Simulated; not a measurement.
# Ge: what the fields show

Input file:

```
crystal:
  lattice:
    - [3.9979989549, 0.0, 0.0]
    - [-1.9989994775, 3.4623686593, 0.0]
    - [0.0, 0.0, 6.5918586636]
  atoms:
    - { symbol: Ge, position: [0.6666666667, 0.3333333333, 0.0628320471] }
    - { symbol: Ge, position: [0.3333333333, 0.6666666667, 0.5628320471] }
    - { symbol: Ge, position: [0.6666666667, 0.3333333333, 0.4371679529] }
    - { symbol: Ge, position: [0.3333333333, 0.6666666667, 0.9371679529] }
kpoints:
  mp_grid: { grid: [6, 6, 2] }
  band_path:
    path:
      - [0.0, 0.0, 0.0]
      - [0.5, 0.0, 0.0]
      - [0.3333333333, 0.3333333333, 0.0]
      - [0.0, 0.0, 0.5]
      - [0.5, 0.0, 0.5]
      - [0.3333333333, 0.3333333333, 0.5]
      - [0.0, 0.0, 0.05]
      - [0.0, 0.0, 0.15]
    npoints: 1
hamiltonian:
  xc: hse06
scf:
  occupations: { method: fermi_dirac, width: 0.02 }
  n_extra_bands: 10
magnetization:
  noncollinear: true
  spin_orbit: true
output:
  eigenvalues: true
  write_density: true
  write_potential: true
  elf: true
  volumetric_format: npy
```

Launched as:

```sh
dft run input.yaml --threads 4 --pin off --max-ram 9216MiB --backend cpu --events-out ev --progress --plain --runs-dir out
```

Below, planes, directions and counts refer to the conventional cell (a = 4.00 Å, b = 4.00 Å, c = 6.59 Å, α = 90.00°, β = 90.00°, γ = 120.00°).

Space group P6₃/mmc; a cell that goes back to a database of computed crystals (as listed there, or changed since), not necessarily the ambient phase; started from the database structure prototype, which need not be the ambient phase.

Computed with an electronic-structure code, DFT, HSE06 with spin-orbit coupling, plane waves, PAW.

In a PAW calculation such maps are meaningful between the atoms, not at the nuclei.

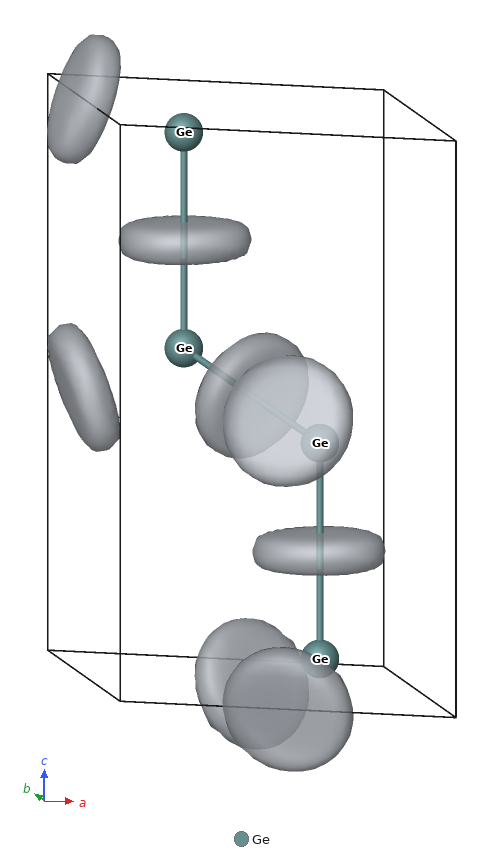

Figure 1. Isosurface of the electron localisation function at 0.65 (grey), seen slightly off an axis. Only the valence region is drawn (cores and ρ < 0.01 e/Å³ removed). Sticks mark near contacts.

> Describe the localisation domains.

The ELF exceeds this value in eight regions between bonded Ge–Ge atoms (shared pairs), counted in one cell of 4 atoms. Regions shared between cells count once. Along the contacts the grid gives the following. Ge–Ge (2.45 Å): the ELF peaks at about 0.80 between the atoms, as expected for localised, covalent bonding.

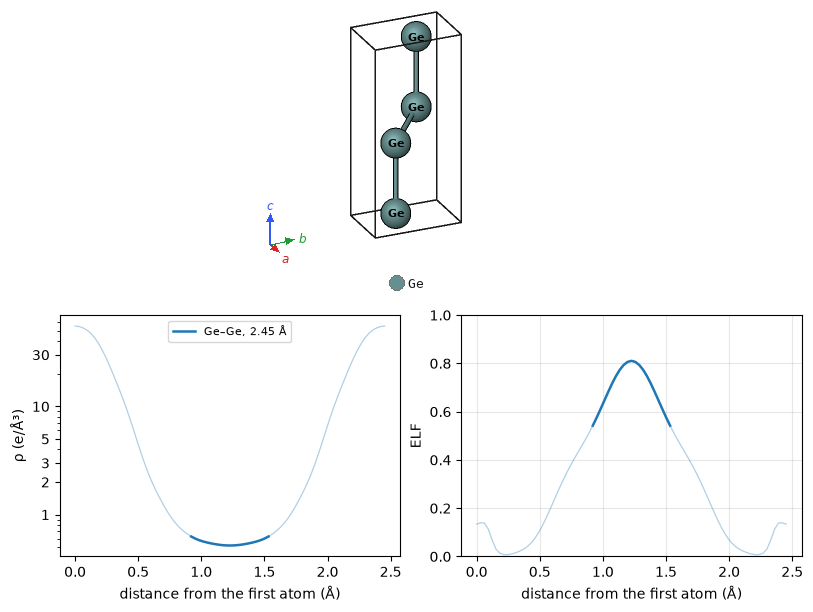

Figure 2. Valence electron density and electron localisation function along straight lines between neighbouring atoms. Thin, pale parts lie inside the atomic spheres. The structure is drawn too.

> What can be read from the curves?

Ge–Ge (2.45 Å): ρ is about 0.52 e/Å³ halfway; the ELF peaks at about 0.80 between the atoms; a shared electron pair.

> Does the calculation make it a metal, or give it a gap?

It is gapped, with a Kohn–Sham gap of 0.26 eV at the computed k-points, an upper bound to the gap of this method.

Run time: the run behind this (4 atoms in its input) took 4.8 min of wall time on 4 threads (processor not recorded). The program was a development build.
